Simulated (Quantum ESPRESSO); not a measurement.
**A series of single points on Bi**

System: Bi (P2/m, 2 atoms in the cell).
Method: Kohn-Sham DFT of a periodic cell, LDA, PseudoDojo 0.4.1 SR LDA standard, no spin polarisation (Quantum ESPRESSO 7.5).

The 7 runs differ only in the geometry, by an even scaling of the cell at fixed fractional positions. The structure derives from a Materials Project entry.

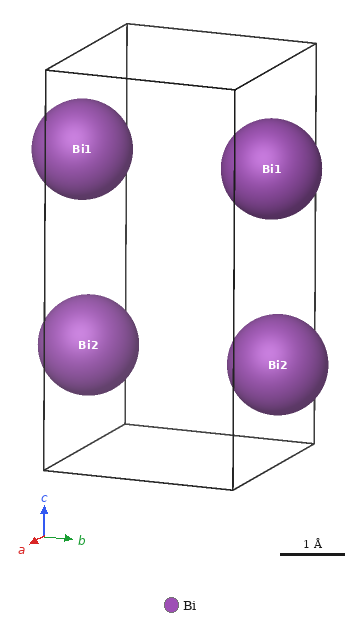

Figure 1. The structure of run 4 (spheres-only view of the cell of the calculation, seen slightly off an axis; atoms are numbered from 1 in the order of the input). An atom can appear more than once, as a periodic image.

**Input of run 4**
```
&CONTROL
  calculation = 'scf'
  prefix = 'pwscf'
  outdir = './tmp'
  pseudo_dir = './pseudo'
  tstress = .true.
  disk_io = 'nowf'
/
&SYSTEM
  ibrav = 0
  nat = 2
  ntyp = 1
  ecutwfc = 70
  nbnd = 22
  occupations = 'smearing'
  smearing = 'fd'
  degauss = 0.00367493
/
&ELECTRONS
  conv_thr = 4d-10
  electron_maxstep = 120
  mixing_beta = 0.5
/
ATOMIC_SPECIES
Bi   208.9804 Bi.upf
CELL_PARAMETERS angstrom
   3.2383762460    0.0000000000    0.0000000000
   0.0000000000    3.2216433200    0.0000000000
  -0.0804548793    0.0000000000    6.4438887882
ATOMIC_POSITIONS crystal
Bi     0.5442472500    0.0000000000    0.7495778900
Bi     0.4557527500    0.0000000000    0.2504221100
K_POINTS automatic
8 8 4 0 0 0
```

Command:
```bash
OMP_NUM_THREADS=1 mpirun -n 2 pw.x -nk 2 -in pw.in > pw.out
```

Lattice vectors (Å) and fractional positions of run 4:
```
   3.238376    0.000000    0.000000
   0.000000    3.221643    0.000000
  -0.080455    0.000000    6.443889
Bi  0.544247  0.000000  0.749578
Bi  0.455753  0.000000  0.250422
```

Run 5 differs from it as follows:
```diff
-   3.2383762460    0.0000000000    0.0000000000
-   0.0000000000    3.2216433200    0.0000000000
-  -0.0804548793    0.0000000000    6.4438887882
+   3.2598230713    0.0000000000    0.0000000000
+   0.0000000000    3.2429793280    0.0000000000
+  -0.0809877086    0.0000000000    6.4865647921
```

**Results, with one run withheld**

| run | volume per atom (Å³) | free energy per atom, from the lowest run given (meV) | pressure (GPa) |
| --- | --- | --- | --- |
| 1 | 31.597 | 4.86 | 1.83 |
| 2 | 32.270 | 0.00 | 0.50 |
| 3 | 32.942 | 0.38 | −0.67 |
| 4 | 33.614 | 5.42 | −1.72 |
| 5 | 34.286 | ? | ? |
| 6 | 34.959 | 27.46 | −3.47 |
| 7 | 35.631 | 43.58 | −4.21 |

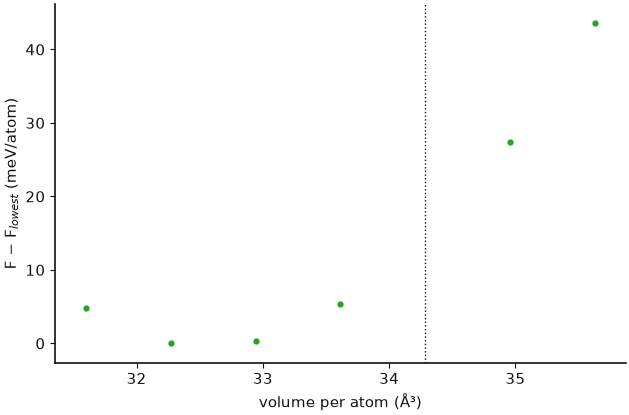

Figure 2. Free energy per atom of the runs given; the dotted line marks run 5.

Estimate the energy of run 5 from the others.

A cubic polynomial in V^(−2/3) (the Birch–Murnaghan form), fitted to the 6 runs given, misses them by under 0.01 meV per atom. With x = V^(−2/3) − 0.09632 Å⁻², it reads F = 3.8099 − 4788.3 x + 1.3391e+06 x² + 4.942e+06 x³ (meV per atom). At run 5 it gives 14.59 meV per atom, and the run itself gives 14.60. The slope of the fit gives a pressure −dF/dV of −2.64 GPa there, and the run prints −2.65 GPa. The fit has its minimum at 32.551 Å³ per atom, where V d²F/dV² gives 57.5 GPa. Cell shape and fractional positions are held, so this is the stiffness under even scaling; the relaxed bulk modulus wasn't computed.

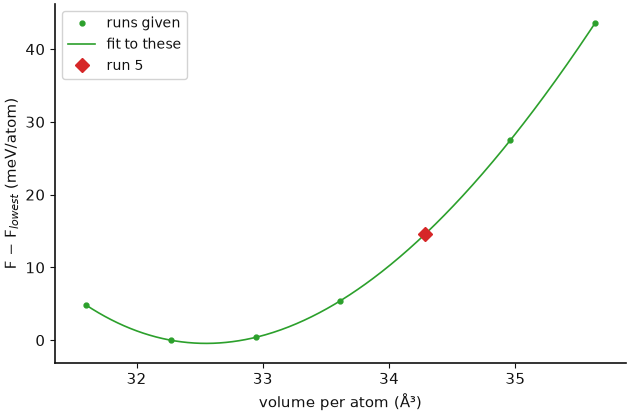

Figure 3. The fit and the withheld run.

**Some lines of the output (run 5)**
```
[...]
     unit-cell volume          =     462.7533 (a.u.)^3
     number of k points=    90  Fermi-Dirac smearing, width (Ry)=  0.0037
     total energy              =    -327.67643492 Ry
     total energy              =    -327.67662923 Ry
     total energy              =    -327.67665312 Ry
     total energy              =    -327.67665530 Ry
     total energy              =    -327.67665610 Ry
     total energy              =    -327.67665613 Ry
     total energy              =    -327.67665614 Ry
     the Fermi energy is     9.8416 ev
!    total energy              =    -327.67665614 Ry
     The total energy is F=E-TS. E is the sum of the following terms:
     Computing stress (Cartesian axis) and pressure
          total   stress  (Ry/bohr**3)                   (kbar)     P=      -26.50
```

Notes: Spin–orbit coupling is left out, which matters for Bi.

Cost: 7 timed runs behind this (LDA single point; inputs of 2 atoms) took 31 to 62 s of wall time each (median 60 s), on 2 MPI ranks of Arm Neoverse V1. The hosts were shared with other jobs.
